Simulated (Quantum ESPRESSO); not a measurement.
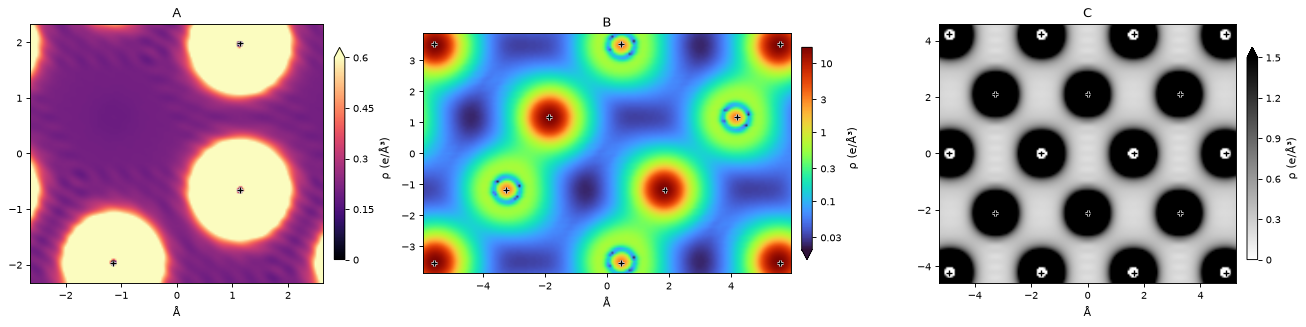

The valence charge density (pseudo) of 3 systems, each on a plane through atoms (crosses mark nuclei in the plane).

These are results of Kohn-Sham DFT of a periodic cell, PBEsol, GBRV 1.5 PBEsol (Quantum ESPRESSO), not measurements.

System 1: SbAs, the (110) plane of the conventional cell. Space group R3m; a cell that goes back to a database of computed crystals (as listed there, or changed since), not necessarily the ambient phase.

System 2: NbRu, the (010) plane of the standardised cell. Space group C2/m; a cell that goes back to a database of computed crystals (as listed there, or changed since), not necessarily the ambient phase; computed pressure about −11 GPa in this cell.

```cif
data_structure
_symmetry_space_group_name_H-M 'P 1'
_symmetry_Int_Tables_number 1
_cell_length_a 3.2742
_cell_length_b 4.6579
_cell_length_c 4.2371
_cell_angle_alpha 90.196
_cell_angle_beta 90.000
_cell_angle_gamma 90.000
_cell_volume 64.62
loop_
_atom_site_label
_atom_site_type_symbol
_atom_site_fract_x
_atom_site_fract_y
_atom_site_fract_z
_atom_site_occupancy
Ru1 Ru 0.50000 0.00000 0.50000 1
Ru2 Ru 0.00000 0.50000 0.50000 1
Nb1 Nb 0.00000 0.00000 0.00000 1
Nb2 Nb 0.50000 0.50000 0.00000 1
```

System 3: Ti, the (001) plane of the conventional cell. Space group P6/mmm; a cell that goes back to a database of computed crystals (as listed there, or changed since), not necessarily the ambient phase; computed pressure about −4 GPa in this cell.

```xyz
3
Lattice="4.5674 0.0000 0.0000 -2.2837 3.9555 0.0000 0.0000 0.0000 2.8262" Properties=species:S:1:pos:R:3 pbc="T T T"
Ti    2.2837    1.3185    1.4131
Ti    0.0000    2.6370    1.4131
Ti    0.0000    0.0000    0.0000
```

Match each panel to its system.

Answer. Panel A is system 3, Ti: the plane holds Ti. Ti–Ti (2.64 Å): ρ is about 0.22 e/Å³ halfway. Panel B is system 1, SbAs: the plane holds Sb and As. Sb–As (2.73 Å): ρ at the midpoint is about 0.4 e/Å³. Panel C is system 2, NbRu: the plane holds Ru and Nb. Nb–Ru (2.68 Å): the density is about 0.39 e/Å³ at the midpoint.

Run times: 3 timed runs behind this (PBEsol single point; inputs of 2 to 3 atoms) needed 25 to 33 s of wall time each, on 2 MPI ranks of Arm Neoverse V1 or Arm Neoverse V2. The hosts were shared with other jobs. Quantum ESPRESSO was version 7.5.
